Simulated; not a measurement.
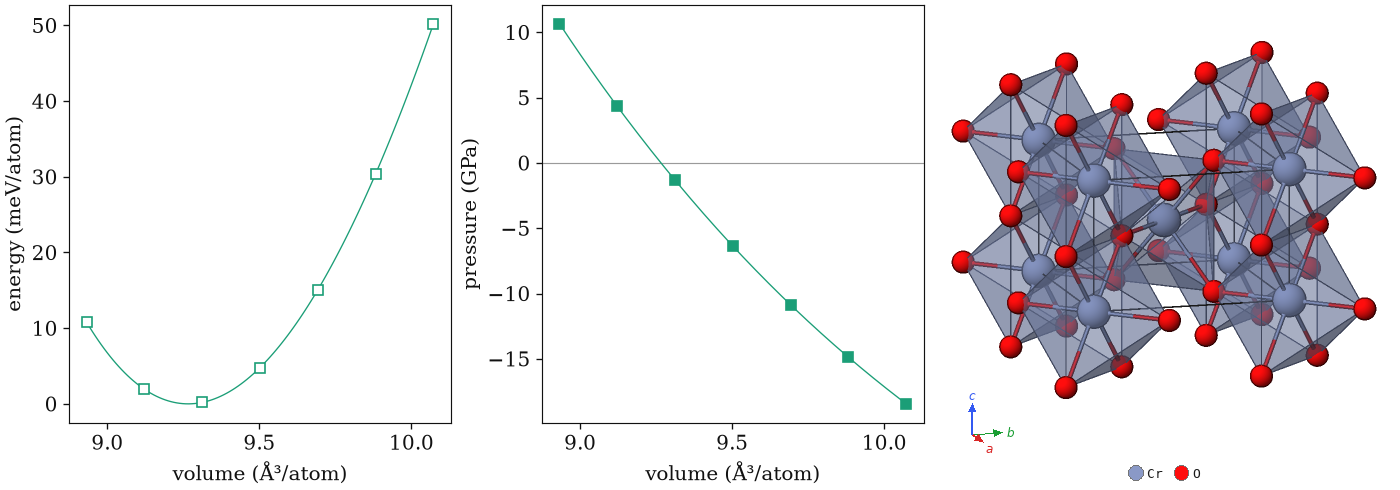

The figure shows the energy and pressure against volume for CrO₂, space group P4_2/mnm (No. 136). The conventional cell is drawn beside the plot.

The given structure:
```xyz
6
Lattice="4.4210 0.0000 0.0000 0.0000 4.4210 0.0000 0.0000 0.0000 2.9170" Properties=species:S:1:pos:R:3 pbc="T T T"
Cr    2.2105    2.2105    1.4585
Cr    0.0000    0.0000    0.0000
O     3.5412    0.8798    1.4585
O     3.0903    3.0903    0.0000
O     0.8798    3.5412    1.4585
O     1.3307    1.3307    0.0000
```

Calculation: plane-wave DFT, collinear spins; energies at scaled volumes of the given cell, shape and fractions fixed, counted from the fit's minimum, third-order Birch-Murnaghan fit. Level: PBEsol, collinear spin.

```
       setting        value
        k mesh        6×6×9
   occupations  Fermi–Dirac
smearing width      0.05 eV
    potentials   built-in PAW
   wave cutoff       420 eV
density cutoff      1680 eV
```

**Give the fitted equation-of-state parameters.**

A third-order Birch–Murnaghan fit gives V0 = 9.27 Å³/atom, B0 = 268 GPa and B′ = 4.6.

**Read off the course of the pressure.**

It falls from 10.66 GPa at volume 8.93 Å³/atom to −18.45 GPa at 10.07 Å³/atom, and changes sign near 9.27 Å³/atom.

Caveats: the atomic fractions, and in a volume scan the shape, are frozen while scaling, which makes layered, chain and framework solids too stiff.

The computed values:

```
volume (Å³/atom)  energy (meV/atom)  pressure (GPa)
            8.93              10.77           10.66
            9.12               1.91            4.33
            9.31               0.21           -1.32
            9.50               4.80           -6.37
            9.69              15.08          -10.87
            9.88              30.39          -14.88
           10.07              50.22          -18.45
```

Timing: the PBEsol equation of state behind this (6 atoms in its input) took 65 s of wall time on 2 threads of Arm Neoverse V1. The host was shared, so the time is rough. The program was a development build.
